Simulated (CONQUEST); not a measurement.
**Li2Se: 7 runs along one coordinate**

System: Li2Se (6 atoms in the cell).
Method: Kohn-Sham DFT of a periodic cell, PBEsol, PseudoDojo NC PBEsol, no spin polarisation (CONQUEST 1.3).

The 7 runs differ only in the geometry, by an even scaling of the cell at fixed fractional positions. The structure derives from an entry of the Crystallography Open Database.

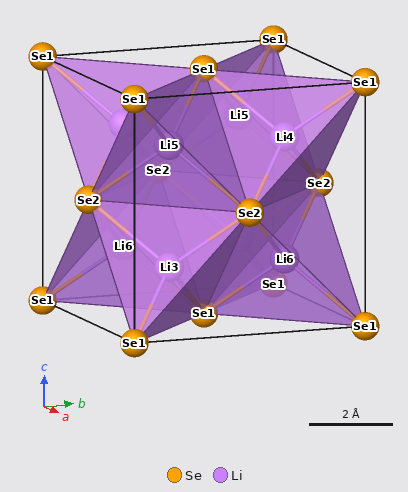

Figure 1. The structure of run 4 (polyhedral view of the cell 2 times as large as that of the calculation, set on its symmetry axes, seen slightly off an axis; polyhedra are completed across the faces of the cell; atoms are numbered from 1 in the order of the input).

### Input of run 4
```
IO.Title Li2Se
IO.Coordinates coords.dat
IO.FractionalAtomicCoords T
IO.Iprint 2
IO.Iprint_init 1
General.NumberOfSpecies 2
General.PseudopotentialType hamann
AtomMove.TypeOfRun static
AtomMove.FullStress T
Grid.PointsAlongX 40
Grid.PointsAlongY 40
Grid.PointsAlongZ 60
DM.SolutionMethod diagon
Diag.MPMesh T
Diag.GammaCentred T
Diag.MPMeshX 6
Diag.MPMeshY 6
Diag.MPMeshZ 5
Diag.kT 0.00183747
minE.SCTolerance 1e-6
SC.MaxIters 100
IO.AtomChargeOutput T
%block ChemicalSpeciesLabel
1 78.960 Se
2 6.940 Li
%endblock
```

Command:
```bash
OMP_NUM_THREADS=1 Conquest
```

Lattice vectors (Å) and fractional positions of run 4:
```
   4.246176    0.000000    0.000000
   0.000000    4.246176    0.000000
   0.000000    0.000000    6.005000
Se  0.000000  0.000000  0.000000
Se  0.500000  0.500000  0.500000
Li  0.000000  0.500000  0.250000
Li  0.500000  0.000000  0.750000
Li  0.000000  0.500000  0.750000
Li  0.500000  0.000000  0.250000
```

Run 6 has the same physical settings and fractional positions; its lattice vectors (Å) are:
```
   4.302053    0.000000    0.000000
   0.000000    4.302053    0.000000
   0.000000    0.000000    6.084022
```

### Results, with one run withheld

```tsv
run	volume per atom (Å³)	free energy per atom, from the lowest run given (meV)	pressure (GPa)	gap on the mesh (eV)
1	16.962	7.72	2.35	2.87
2	17.323	3.44	1.50	2.89
3	17.684	0.95	0.76	2.91
4	18.045	0.00	0.10	2.93
5	18.406	0.47	−0.50	2.95
6	18.767	?	?	?
7	19.128	5.12	−1.55	2.98
```

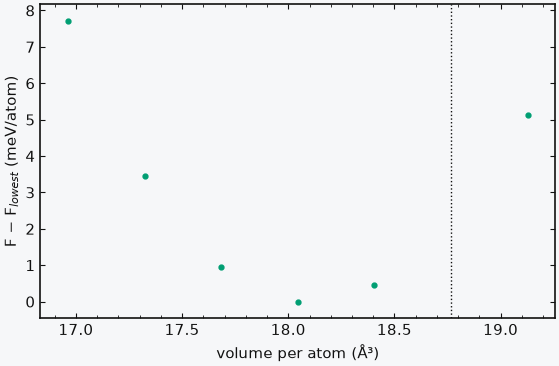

Figure 2. Free energy per atom of the runs given; the dotted line marks run 6.

Fit the runs given and predict run 6.

A cubic polynomial in V^(−2/3) (the Birch–Murnaghan form), fitted to the 6 runs given, misses them by at most 0.01 meV per atom. With x = V^(−2/3) − 0.14613 Å⁻², it reads F = 0.19451 + 397.4 x + 1.8766e+05 x² + 1.9739e+05 x³ (meV per atom). At run 6 it gives 2.22 meV per atom, and the run itself gives 2.21. The slope of the fit gives a pressure −dF/dV of −1.04 GPa there, and the run prints −1.04 GPa. The fit has its minimum at 18.098 Å³ per atom, where V d²F/dV² gives 31 GPa: the bulk modulus at this level, since symmetry fixes the shape and the positions. The gap on the mesh goes, without turning, from 2.87 eV in run 1 to 2.98 eV in run 7; run 6 has 2.96 eV. These are gaps of this functional on this mesh, which can miss the band edges; they aren't the measured gap.

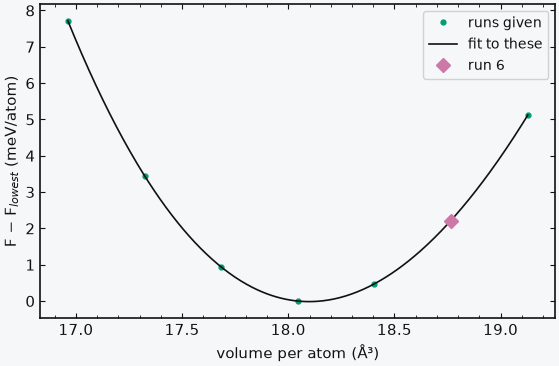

Figure 3. The fit and the withheld run.

### Some lines of the output (run 6)
```
[...]
      Using Fermi-Dirac smearing
          DFT Total Energy                 :      -271.068441641377490 Ha
          DFT Total Energy                 :      -271.073308051320282 Ha
          DFT Total Energy                 :      -271.073415699471184 Ha
          DFT Total Energy                 :      -271.073426974113090 Ha
          DFT Total Energy                 :      -271.073427047653979 Ha
          DFT Total Energy                 :      -271.073427102543292 Ha
      |* DFT total energy        =      -271.073427102543292 Ha
    force: Average pressure:     -1.04111349 GPa
```

Notes: With a small basis of atomic orbitals these values can differ much from converged plane-wave results.

Cost: 7 timed runs behind this (PBEsol equation of state) took 85 s to 1.7 min of wall time each (median 88 s), on one thread of AMD EPYC 7R43 (Zen 3). The hosts were shared, so the times are rough.
